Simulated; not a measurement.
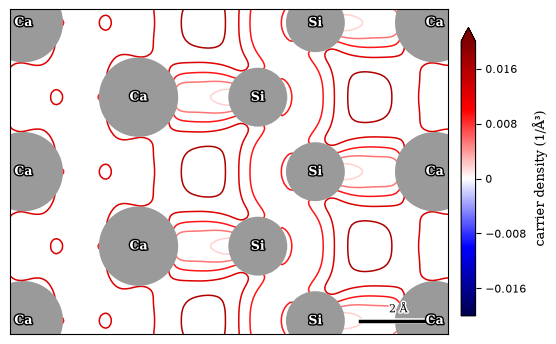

CaSi. Where the hole sits when 0.25 electron is taken from the 4-atom cell of the calculation (uniform compensating background, atoms fixed); the change of density for each carrier, counted positive where the carrier is: a map on the (100) plane of the conventional cell, with grey discs over the atomic cores. Cores are masked to 1.0 Å (Ca) and 0.8 Å (Si).

Space group Cmcm.

The calculation used DFT PBE, scalar-relativistic, plane waves, PAW.

The plotted fields are those of the smooth pseudo-waves, so they aren't physical inside the PAW spheres.

Input

```
crystal:
  lattice:
    - [0.0, 0.0, 3.91]
    - [-4.59, 0.0, 0.0]
    - [2.295, -5.3975, 0.0]
  atoms:
    - { symbol: Ca, position: [0.25, 0.64, 0.28] }
    - { symbol: Ca, position: [0.75, 0.36, 0.72] }
    - { symbol: Si, position: [0.25, 0.93, 0.86] }
    - { symbol: Si, position: [0.75, 0.07, 0.14] }
total_charge: 0.25
basis:
  ecutwfc: 420
  fft_grid_basis: typed
kpoints:
  mp_grid: { grid: [10, 8, 8] }
hamiltonian:
  xc: pbe
  pseudopotentials: { kind: paw }
scf:
  occupations: { method: gaussian, width: 0.05 }
output:
  forces: true
  stress: true
  eigenvalues: true
  bader: true
  write_density: true
  volumetric_format: npy
```

Launched as:

```sh
dft run input.yaml --threads 1 --pin off --max-ram 2560MiB --backend cpu --events-out ev --progress --plain --runs-dir out
```

The picture shows the conventional cell (a = 4.59 Å, b = 10.79 Å, c = 3.91 Å, α = 90.00°, β = 90.00°, γ = 90.00°).

Where does the doped charge go?

Answer. The hole is spread through the whole cell, and no element is preferred much beyond its share of the volume, though the map shows lobes and thin regions outside the cores.
- Over the whole cell, outside the cores, it is densest at the edge of the masked core of Si.
- The counter-flow of charge adds up to under 0.1 e for each carrier.
- These are shares of the net change, screening included; the states that take the carrier can be more concentrated.
- This is very heavy doping, far beyond the dilute limit.

Run times: 72 s (hole) and 73 s (base cell), on 1 thread of Arm Neoverse N1, with other jobs on the host.
